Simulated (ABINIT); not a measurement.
## Geometry relaxation of HgS (part 2 of 2)

Continued. System: HgS (F-43m, 2 atoms in the cell). Method: Kohn-Sham DFT of a periodic cell, LDA, PseudoDojo NC SR LDA v0.4.1 standard, no spin polarisation (ABINIT 10.8.3); cutoff 816.34 eV, 6×6×6 k-mesh, fermi-dirac of 0.05 eV. The structure derives from an entry of the Crystallography Open Database.

Geometry of the input (Å; fractional positions):
```
0.0000  2.9259  2.9259
2.9259  0.0000  2.9259
2.9259  2.9259  0.0000
Hg 0.0000  0.0000  0.0000
S  0.7500  0.7500  0.7500
```

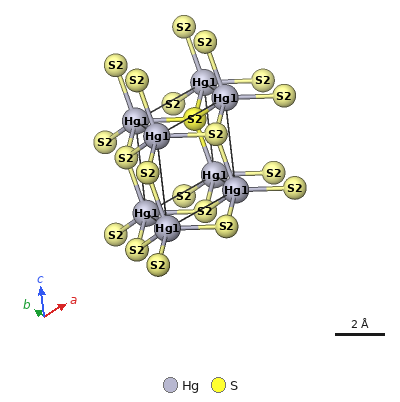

The geometry at step 2 of the log (ball-and-stick view of the cell of the calculation, seen slightly off an axis; neighbours outside the cell are drawn fainter; atoms are numbered from 1 in the order of the input).

**Log, continued**
```
 Cartesian coordinates (xcart) [bohr]
 -9.49857795309930E-31  1.89971559061986E-31  5.69914677185958E-31
  8.28213919170901E+00  8.28213919170901E+00  8.28213919170901E+00
 Reduced coordinates (xred)
  1.54828117951952E-31 -5.16093726506506E-32 -1.20421869518185E-31
  7.50000000000000E-01  7.50000000000000E-01  7.50000000000000E-01
 Cartesian forces (fcart) [Ha/bohr]; max,rms= 4.76242E-32 4.76242E-32 (free atoms)
  4.76242240658498E-32  4.76242240658498E-32  4.76242240658498E-32
 -4.76242240658498E-32 -4.76242240658498E-32 -4.76242240658498E-32
 Gradient of E wrt nuclear positions in reduced coordinates (gred)
 -5.25907270147341E-31 -5.25907270147341E-31 -5.25907270147341E-31
  5.25907270147341E-31  5.25907270147341E-31  5.25907270147341E-31
 Scale of Primitive Cell (acell) [bohr]
  7.80847571358442E+00  7.80847571358442E+00  7.80847571358442E+00
 Real space primitive translations (rprimd) [bohr]
  0.00000000000000E+00  5.52142612780601E+00  5.52142612780601E+00
  5.52142612780601E+00  0.00000000000000E+00  5.52142612780601E+00
  5.52142612780601E+00  5.52142612780601E+00  0.00000000000000E+00
 Unitary Cell Volume (ucvol) [Bohr^3]=  3.36654011474800E+02
 Angles (23,13,12)= [degrees]
  6.00000000000000E+01  6.00000000000000E+01  6.00000000000000E+01
 Lengths [Bohr]
  7.80847571358442E+00  7.80847571358442E+00  7.80847571358442E+00
 Stress tensor in cartesian coordinates (strten) [Ha/bohr^3]
  3.72046906276600E-05  0.00000000000000E+00  0.00000000000000E+00
  0.00000000000000E+00  3.72046906276600E-05  0.00000000000000E+00
  0.00000000000000E+00  0.00000000000000E+00  3.72046906276582E-05
 Total energy (etotal) [Ha]= -1.77790296251355E+02

 Difference of energy with previous step (new-old):
           Absolute (Ha)=-5.81709E-05
           Relative     =-3.27188E-07

--- Iteration: ( 3/50) Internal Cycle: (1/1)
--------------------------------------------------------------------------------

---SELF-CONSISTENT-FIELD CONVERGENCE--------------------------------------------

--- !BeginCycle
iteration_state: {dtset: 1, itime: 3, icycle: 1, }
solver: {iscf: 7, nstep: 80, nline: 4, wfoptalg: 0, }
tolerances: {tolvrs: 1.00E-12, }
...

     iter   Etot(hartree)      deltaE(h)  residm     vres2
 ETOT  1  -177.76915473146    -1.778E+02 3.370E-04 1.953E+02
 ETOT  2  -177.78121136408    -1.206E-02 2.757E-05 5.526E+01
 ETOT  3  -177.79009694270    -8.886E-03 2.768E-04 2.944E+00
 ETOT  4  -177.79039891920    -3.020E-04 1.078E-05 2.909E-02
 ETOT  5  -177.79040189680    -2.978E-06 2.835E-06 9.313E-04
 ETOT  6  -177.79040198514    -8.835E-08 3.252E-07 4.289E-05
 ETOT  7  -177.79040198883    -3.688E-09 9.624E-08 3.282E-06
 ETOT  8  -177.79040198901    -1.773E-10 1.273E-08 1.575E-07
 ETOT  9  -177.79040198903    -2.095E-11 4.558E-09 2.377E-09
 ETOT 10  -177.79040198903     7.390E-13 5.077E-10 1.326E-11
 ETOT 11  -177.79040198903    -4.462E-12 2.185E-10 2.197E-14

 At SCF step   11       vres2   =  2.20E-14 < tolvrs=  1.00E-12 =>converged.

 Cartesian components of stress tensor (hartree/bohr^3)
  sigma(1 1)= -8.68140257E-07  sigma(3 2)=  0.00000000E+00
  sigma(2 2)= -8.68140257E-07  sigma(3 1)=  0.00000000E+00
  sigma(3 3)= -8.68140257E-07  sigma(2 1)=  0.00000000E+00

--- !ResultsGS
iteration_state: {dtset: 1, itime: 3, icycle: 1, }
comment   : Summary of ground state results
lattice_vectors:
- [  0.0000000,   5.4898183,   5.4898183, ]
- [  5.4898183,   0.0000000,   5.4898183, ]
- [  5.4898183,   5.4898183,   0.0000000, ]
lattice_lengths: [   7.76378,    7.76378,    7.76378, ]
lattice_angles: [ 60.000,  60.000,  60.000, ] # degrees, (23, 13, 12)
lattice_volume:   3.3090545E+02
convergence: {deltae: -4.462E-12, res2:  2.197E-14, residm:  2.185E-10, diffor: null, }
etotal    :  -1.77790402E+02
entropy   :   0.00000000E+00
fermie    :   1.91898340E-01
cartesian_stress_tensor: # hartree/bohr^3
- [ -8.68140257E-07,   0.00000000E+00,   0.00000000E+00, ]
- [  0.00000000E+00,  -8.68140257E-07,   0.00000000E+00, ]
- [  0.00000000E+00,   0.00000000E+00,  -8.68140257E-07, ]
pressure_GPa:   2.5542E-02
xred      :
- [  1.7695E-31,  -2.9490E-32,  -9.8303E-32, Hg]
- [  7.5000E-01,   7.5000E-01,   7.5000E-01,  S]
cartesian_forces: # hartree/bohr
- [  5.74781062E-31,  -1.91593687E-31,  -1.91593687E-31, ]
- [ -5.74781062E-31,   1.91593687E-31,   1.91593687E-31, ]
force_length_stats: {min:   6.35444373E-31, max:   6.35444373E-31, mean:   6.35444373E-31, }
...

 Integrated electronic density in atomic spheres:
 ------------------------------------------------
 Atom  Sphere_radius  Integrated_density
    1        2.00000         16.49879171
    2        2.00000          3.85994904

---OUTPUT-----------------------------------------------------------------------

 Cartesian coordinates (xcart) [bohr]
 -7.01558924595028E-31  4.31745399001124E-31  8.09513506866508E-31
  8.23472752178861E+00  8.23472752178861E+00  8.23472752178861E+00
 Reduced coordinates (xred)
  1.76947369417089E-31 -2.94901211855139E-32 -9.83026180530481E-32
  7.50000000000000E-01  7.50000000000000E-01  7.50000000000000E-01
 Cartesian forces (fcart) [Ha/bohr]; max,rms= 5.74781E-31 3.66874E-31 (free atoms)
  5.74781062130154E-31 -1.91593687376718E-31 -1.91593687376718E-31
 -5.74781062130154E-31  1.91593687376718E-31  1.91593687376718E-31
 Gradient of E wrt nuclear positions in reduced coordinates (gred)
  2.10362908058936E-30 -2.10362908058936E-30 -2.10362908058937E-30
 -2.10362908058936E-30  2.10362908058936E-30  2.10362908058937E-30
 Scale of Primitive Cell (acell) [bohr]
  7.76377556250696E+00  7.76377556250696E+00  7.76377556250696E+00
 Real space primitive translations (rprimd) [bohr]
  0.00000000000000E+00  5.48981834785907E+00  5.48981834785907E+00
  5.48981834785907E+00  0.00000000000000E+00  5.48981834785907E+00
  5.48981834785907E+00  5.48981834785907E+00  0.00000000000000E+00
 Unitary Cell Volume (ucvol) [Bohr^3]=  3.30905449004769E+02
 Angles (23,13,12)= [degrees]
  6.00000000000000E+01  6.00000000000000E+01  6.00000000000000E+01
 Lengths [Bohr]
  7.76377556250696E+00  7.76377556250696E+00  7.76377556250696E+00
 Stress tensor in cartesian coordinates (strten) [Ha/bohr^3]
 -8.68140257024100E-07  0.00000000000000E+00  0.00000000000000E+00
  0.00000000000000E+00 -8.68140257020630E-07  0.00000000000000E+00
  0.00000000000000E+00  0.00000000000000E+00 -8.68140257020630E-07
 Total energy (etotal) [Ha]= -1.77790401989032E+02

 Difference of energy with previous step (new-old):
           Absolute (Ha)=-1.05738E-04
           Relative     =-5.94732E-07

--- Iteration: ( 4/50) Internal Cycle: (1/1)
--------------------------------------------------------------------------------

---SELF-CONSISTENT-FIELD CONVERGENCE--------------------------------------------

--- !BeginCycle
iteration_state: {dtset: 1, itime: 4, icycle: 1, }
solver: {iscf: 7, nstep: 80, nline: 4, wfoptalg: 0, }
tolerances: {tolvrs: 1.00E-12, }
...

     iter   Etot(hartree)      deltaE(h)  residm     vres2
 ETOT  1  -177.79039025242    -1.778E+02 1.282E-08 1.052E-01
 ETOT  2  -177.79039680236    -6.550E-06 6.651E-09 3.170E-02
 ETOT  3  -177.79040192148    -5.119E-06 1.533E-07 1.231E-03
 ETOT  4  -177.79040204434    -1.229E-07 4.039E-09 1.579E-05
 ETOT  5  -177.79040204518    -8.395E-10 8.291E-10 1.642E-07
 ETOT  6  -177.79040204519    -7.987E-12 1.253E-10 5.566E-09
 ETOT  7  -177.79040204519     4.320E-12 3.010E-11 3.855E-10
 ETOT  8  -177.79040204520    -9.976E-12 4.910E-12 4.159E-11
 ETOT  9  -177.79040204519     8.953E-12 1.200E-12 1.892E-13

 At SCF step    9       vres2   =  1.89E-13 < tolvrs=  1.00E-12 =>converged.

 Cartesian components of stress tensor (hartree/bohr^3)
  sigma(1 1)=  6.66575617E-09  sigma(3 2)=  0.00000000E+00
  sigma(2 2)=  6.66575618E-09  sigma(3 1)=  0.00000000E+00
  sigma(3 3)=  6.66575617E-09  sigma(2 1)=  0.00000000E+00

--- !ResultsGS
iteration_state: {dtset: 1, itime: 4, icycle: 1, }
comment   : Summary of ground state results
lattice_vectors:
- [  0.0000000,   5.4905270,   5.4905270, ]
- [  5.4905270,   0.0000000,   5.4905270, ]
- [  5.4905270,   5.4905270,   0.0000000, ]
lattice_lengths: [   7.76478,    7.76478,    7.76478, ]
lattice_angles: [ 60.000,  60.000,  60.000, ] # degrees, (23, 13, 12)
lattice_volume:   3.3103362E+02
convergence: {deltae:  8.953E-12, res2:  1.892E-13, residm:  1.200E-12, diffor: null, }
etotal    :  -1.77790402E+02
entropy   :   0.00000000E+00
fermie    :   1.91702470E-01
cartesian_stress_tensor: # hartree/bohr^3
- [  6.66575617E-09,   0.00000000E+00,   0.00000000E+00, ]
- [  0.00000000E+00,   6.66575618E-09,   0.00000000E+00, ]
- [  0.00000000E+00,   0.00000000E+00,   6.66575617E-09, ]
pressure_GPa:  -1.9611E-04
xred      :
- [  9.2461E-32,   2.0563E-32,  -4.8250E-32, Hg]
- [  7.5000E-01,   7.5000E-01,   7.5000E-01,  S]
cartesian_forces: # hartree/bohr
- [ -0.00000000E+00,  -0.00000000E+00,  -0.00000000E+00, ]
- [ -0.00000000E+00,  -0.00000000E+00,  -0.00000000E+00, ]
force_length_stats: {min:   0.00000000E+00, max:   0.00000000E+00, mean:   0.00000000E+00, }
...

 Integrated electronic density in atomic spheres:
 ------------------------------------------------
 Atom  Sphere_radius  Integrated_density
    1        2.00000         16.49988166
    2        2.00000          3.84061231

---OUTPUT-----------------------------------------------------------------------

 Cartesian coordinates (xcart) [bohr]
 -1.52018098861053E-31  2.42741191376895E-31  6.20558066158057E-31
  8.23579056087304E+00  8.23579056087304E+00  8.23579056087304E+00
 Reduced coordinates (xred)
  9.24608283404772E-32  2.05625775313706E-32 -4.82499193361636E-32
  7.50000000000000E-01  7.50000000000000E-01  7.50000000000000E-01
 Cartesian forces (fcart) [Ha/bohr]; max,rms= 0.00000E+00 0.00000E+00 (free atoms)
 -0.00000000000000E+00 -0.00000000000000E+00 -0.00000000000000E+00
 -0.00000000000000E+00 -0.00000000000000E+00 -0.00000000000000E+00
 Gradient of E wrt nuclear positions in reduced coordinates (gred)
  0.00000000000000E+00  0.00000000000000E+00  0.00000000000000E+00
  0.00000000000000E+00  0.00000000000000E+00  0.00000000000000E+00
 Scale of Primitive Cell (acell) [bohr]
  7.76477780536731E+00  7.76477780536731E+00  7.76477780536731E+00
 Real space primitive translations (rprimd) [bohr]
  0.00000000000000E+00  5.49052704058202E+00  5.49052704058202E+00
  5.49052704058202E+00  0.00000000000000E+00  5.49052704058202E+00
  5.49052704058202E+00  5.49052704058202E+00  0.00000000000000E+00
 Unitary Cell Volume (ucvol) [Bohr^3]=  3.31033617485173E+02
 Angles (23,13,12)= [degrees]
  6.00000000000000E+01  6.00000000000000E+01  6.00000000000000E+01
 Lengths [Bohr]
  7.76477780536731E+00  7.76477780536731E+00  7.76477780536731E+00
 Stress tensor in cartesian coordinates (strten) [Ha/bohr^3]
  6.66575617272458E-09  0.00000000000000E+00  0.00000000000000E+00
  0.00000000000000E+00  6.66575617792875E-09  0.00000000000000E+00
  0.00000000000000E+00  0.00000000000000E+00  6.66575617445930E-09
 Total energy (etotal) [Ha]= -1.77790402045188E+02

 Difference of energy with previous step (new-old):
           Absolute (Ha)=-5.61562E-08
           Relative     =-3.15856E-10

 At Broyd/MD step   4, gradients are converged :
  max grad (force/stress) = 6.6658E-07 < tolmxf= 2.0000E-05 ha/bohr (free atoms)

================================================================================

 ----iterations are completed or convergence reached----

 Mean square residual over all n,k,spin=   63.714E-16; max=  11.998E-13
 reduced coordinates (array xred) for    2 atoms
       0.000000000000      0.000000000000     -0.000000000000
       0.750000000000      0.750000000000      0.750000000000
 rms dE/dt=  0.0000E+00; max dE/dt=  0.0000E+00; dE/dt below (all hartree)
    1       0.000000000000      0.000000000000      0.000000000000
    2       0.000000000000      0.000000000000      0.000000000000

 cartesian coordinates (angstrom) at end:
    1     -0.00000000000000     0.00000000000000     0.00000000000000
    2      4.35819267562740     4.35819267562740     4.35819267562740

 cartesian forces (hartree/bohr) at end:
    1     -0.00000000000000    -0.00000000000000    -0.00000000000000
    2     -0.00000000000000    -0.00000000000000    -0.00000000000000
 frms,max,avg= 0.0000000E+00 0.0000000E+00   0.000E+00  0.000E+00  0.000E+00 h/b

 cartesian forces (eV/Angstrom) at end:
    1     -0.00000000000000    -0.00000000000000    -0.00000000000000
    2     -0.00000000000000    -0.00000000000000    -0.00000000000000
 frms,max,avg= 0.0000000E+00 0.0000000E+00   0.000E+00  0.000E+00  0.000E+00 e/A
 length scales=  7.764777805367  7.764777805367  7.764777805367 bohr
              =  4.108943459538  4.108943459538  4.108943459538 angstroms
 Fermi (or HOMO) energy (hartree) =   0.19170   Average Vxc (hartree)=  -0.37580
 Eigenvalues (hartree) for nkpt=  16  k points:
 kpt#   1, nband= 17, wtk=  0.00463, kpt=  0.0000  0.0000  0.0000 (reduced coord)
  -4.02513   -2.12177   -2.12177   -2.12177   -0.30385   -0.07695   -0.07695   -0.07695
  -0.04169   -0.04169    0.16646    0.19034    0.19034    0.19034    0.40373    0.40373
   0.40373
      occupation numbers for kpt#   1
   2.00000    2.00000    2.00000    2.00000    2.00000    2.00000    2.00000    2.00000
   2.00000    2.00000    2.00000    1.35576    1.35576    1.35576    0.00000    0.00000
   0.00000
 prteigrs : prtvol=0 or 1, do not print more k-points.

--- !EnergyTerms
iteration_state     : {dtset: 1, itime: 4, icycle: 1, }
comment             : Components of total free energy in Hartree
kinetic             :  5.15582910746425E+01
hartree             :  5.24662509999413E+01
xc                  : -3.06247795822982E+01
Ewald energy        : -9.97838859968550E+01
psp_core            :  3.08015000664228E+00
local_psp           : -1.61820996425947E+02
non_local_psp       :  7.33460411460023E+00
internal            : -1.77790365809274E+02
'-kT*entropy'       : -3.62359133657530E-05
total_energy        : -1.77790402045188E+02
total_energy_eV     : -4.83792330087986E+03
band_energy         : -2.13103545802110E+01
...

 Cartesian components of stress tensor (hartree/bohr^3)
  sigma(1 1)=  6.66575617E-09  sigma(3 2)=  0.00000000E+00
  sigma(2 2)=  6.66575618E-09  sigma(3 1)=  0.00000000E+00
  sigma(3 3)=  6.66575617E-09  sigma(2 1)=  0.00000000E+00

-Cartesian components of stress tensor (GPa)         [Pressure= -1.9611E-04 GPa]
- sigma(1 1)=  1.96113317E-04  sigma(3 2)=  0.00000000E+00
- sigma(2 2)=  1.96113318E-04  sigma(3 1)=  0.00000000E+00
- sigma(3 3)=  1.96113317E-04  sigma(2 1)=  0.00000000E+00

== END DATASET(S) ==============================================================
================================================================================

 -outvars: echo values of variables after computation  --------
            acell      7.7647778054E+00  7.7647778054E+00  7.7647778054E+00 Bohr
           etotal     -1.7779040205E+02
            fcart     -0.0000000000E+00 -0.0000000000E+00 -0.0000000000E+00
                      -0.0000000000E+00 -0.0000000000E+00 -0.0000000000E+00
            rprim      0.0000000000E+00  7.0710678119E-01  7.0710678119E-01
                       7.0710678119E-01  0.0000000000E+00  7.0710678119E-01
                       7.0710678119E-01  7.0710678119E-01  0.0000000000E+00
           strten      6.6657561727E-09  6.6657561779E-09  6.6657561745E-09
                       0.0000000000E+00  0.0000000000E+00  0.0000000000E+00
           xangst     -8.0444513507E-32  1.2845310654E-31  3.2838518643E-31
                       4.3581926756E+00  4.3581926756E+00  4.3581926756E+00
             xred      9.2460828340E-32  2.0562577531E-32 -4.8249919336E-32
                       7.5000000000E-01  7.5000000000E-01  7.5000000000E-01
 Calculation completed.
```

**Trajectory as extended XYZ (Å, eV, eV/Å), 4 frames, from step=0 to step=3**
```
2
Lattice="0.0000 2.9259 2.9259 2.9259 0.0000 2.9259 2.9259 2.9259 0.0000" Properties=species:S:1:pos:R:3:forces:R:3 step=0 energy=-4837.91884
Hg    0.0000    0.0000    0.0000    0.0000   0.0000   0.0000
S     4.3888    4.3888    4.3888    0.0000   0.0000   0.0000
2
Lattice="0.0000 2.9218 2.9218 2.9218 0.0000 2.9218 2.9218 2.9218 0.0000" Properties=species:S:1:pos:R:3:forces:R:3 step=1 energy=-4837.92042
Hg    0.0000    0.0000    0.0000    0.0000   0.0000   0.0000
S     4.3827    4.3827    4.3827    0.0000   0.0000   0.0000
2
Lattice="0.0000 2.9051 2.9051 2.9051 0.0000 2.9051 2.9051 2.9051 0.0000" Properties=species:S:1:pos:R:3:forces:R:3 step=2 energy=-4837.92330
Hg    0.0000    0.0000    0.0000    0.0000   0.0000   0.0000
S     4.3576    4.3576    4.3576    0.0000   0.0000   0.0000
2
Lattice="0.0000 2.9055 2.9055 2.9055 0.0000 2.9055 2.9055 2.9055 0.0000" Properties=species:S:1:pos:R:3:forces:R:3 step=3 energy=-4837.92330
Hg    0.0000    0.0000    0.0000    0.0000   0.0000   0.0000
S     4.3582    4.3582    4.3582    0.0000   0.0000   0.0000
```

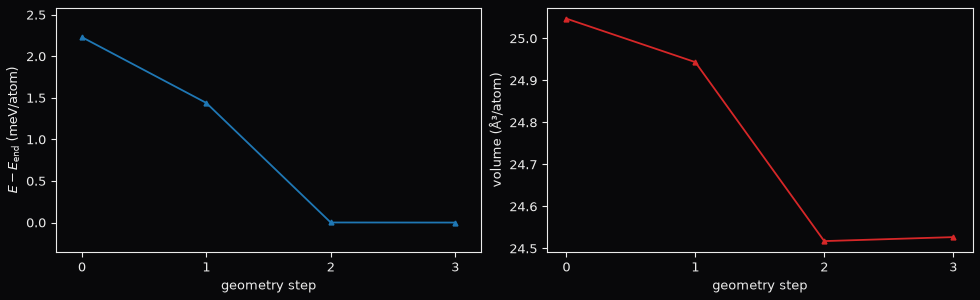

Progress of the relaxation, step by step (steps are counted from 0).

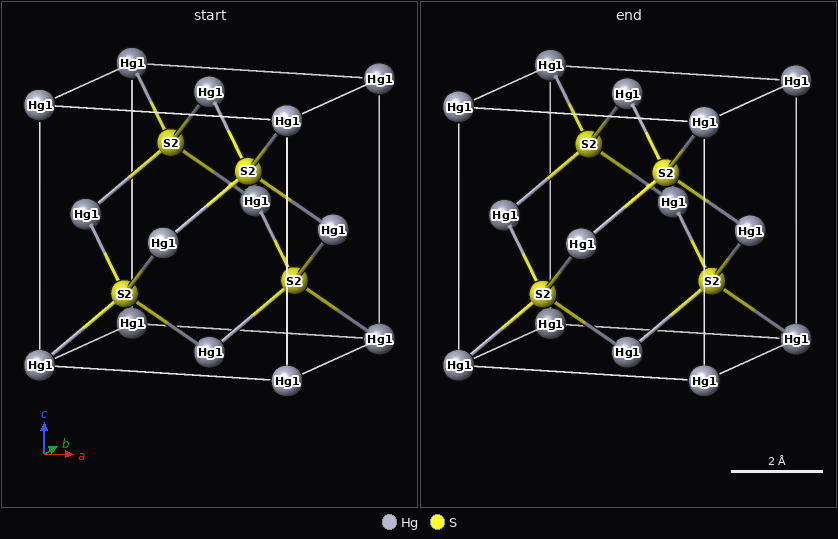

Before (left) and after (right) the relaxation, at one scale (ball-and-stick view of the cell 4 times as large as that of the calculation, set on its symmetry axes, seen slightly off an axis). The energy falls by 2.2 meV per atom in 3 geometry steps. All forces vanish by symmetry, so only the cell relaxes. No atom moves by more than 0.005 Å relative to the cell. The volume changes by −2.1 %, with a = b = c 5.852 → 5.811 Å (−0.7 %). Among the contacts that change: Hg1–S2 2.534 → 2.516 Å. The space group stays F-43m (No. 216). (Atoms are counted from 1 in the order of the input.)

Command: `abinit run.abi > log 2>&1`.
